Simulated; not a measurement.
The coordinates of a crystal:

```yaml
crystal:
  lattice:
    - [4.41281, 0.00000, 0.00000]
    - [-2.20640, 3.82160, 0.00000]
    - [0.00000, 0.00000, 21.65268]
  atoms:
    - { symbol: In, position: [0.00000, 0.00000, 0.00508] }
    - { symbol: In, position: [0.33333, 0.66667, 0.16183] }
    - { symbol: Sb, position: [0.33333, 0.66667, 0.29087] }
    - { symbol: As, position: [0.00000, 0.00000, 0.12555] }
    - { symbol: In, position: [0.66667, 0.33333, 0.33841] }
    - { symbol: In, position: [0.00000, 0.00000, 0.49516] }
    - { symbol: Sb, position: [0.00000, 0.00000, 0.62421] }
    - { symbol: As, position: [0.66667, 0.33333, 0.45888] }
    - { symbol: In, position: [0.33333, 0.66667, 0.67175] }
    - { symbol: In, position: [0.66667, 0.33333, 0.82850] }
    - { symbol: Sb, position: [0.66667, 0.33333, 0.95754] }
    - { symbol: As, position: [0.33333, 0.66667, 0.79222] }
```

Q: Before looking at a picture, describe the arrangement of atoms.

A: The material is In$_{2}$SbAs. It is rhombohedral (trigonal R), space group R3m (No. 160). In the cell are 6 In, 3 Sb, 3 As, which makes 3 formula units. Around each Sb lie four In in a tetrahedral arrangement at 2.75 to 2.79 Å. Each As atom has four In in a tetrahedral arrangement at 2.61 to 2.67 Å around it. In takes two kinds of site: 3a with three Sb and one As in a tetrahedral arrangement (2.75 Å to Sb, 2.61 Å to As); 3a with three As and one Sb in a tetrahedral arrangement (2.67 Å to As, 2.79 Å to Sb). The bonds build a three-dimensional framework.

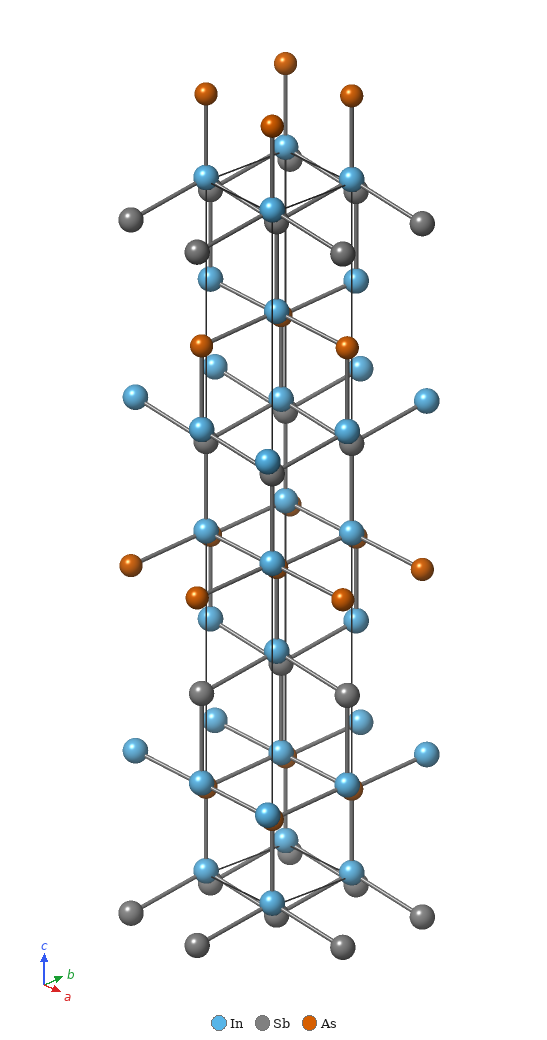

The structure above is drawn in ball-and-stick style and viewed slightly off an axis. Thin lines show the conventional unit cell, with boundary atoms drawn in all their periodic places. Atoms just outside the outline that bond to atoms inside are added. Colours: indium blue, antimony grey, arsenic orange.

It goes back to a structure listed in the Materials Project. It was relaxed with DFT LDA, scalar-relativistic, plane waves, PAW.

Cost: a run of the LDA cell relaxation behind this (4 atoms in its input) took 2.8 min of wall time on 2 threads of Arm Neoverse V2, with a peak memory of 0.84 GiB. The command was `dft run input.yaml --threads 2 --pin off --max-ram 6144MiB --backend cpu --events-out ev --progress --plain --runs-dir out`. The host was shared, so the time is rough. The program was a development build.
